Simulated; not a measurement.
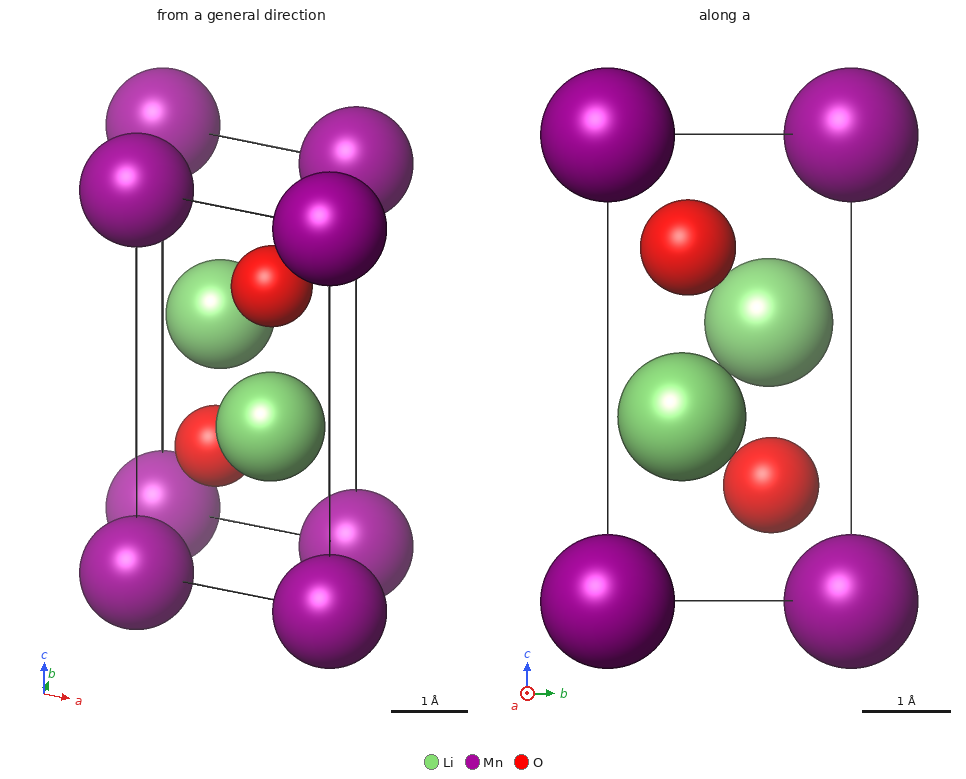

View from a general direction and along the a axis, drawn as a spheres-only model. The parallelepiped is the unit cell.

> Formula?

Li2MnO2. The cell holds 2 Li, 1 Mn, 2 O, counting shared atoms by their share.

> Which symmetric structure lies closest to this one?

It is a distorted form of a primitive hexagonal structure, space group P-3m1 (No. 164) within 0.25 Å: CaAl₂Si₂ type.

The structure was taken from a structure as deposited in the Crystallography Open Database. Earlier steps of the study may have refined or changed the cell and positions. It was set up as input for a calculation with the program.

Run time: the PBE single point behind this (5 atoms in its input) lasted 0.04 s of wall time on one thread (processor not recorded). The program was a development build.
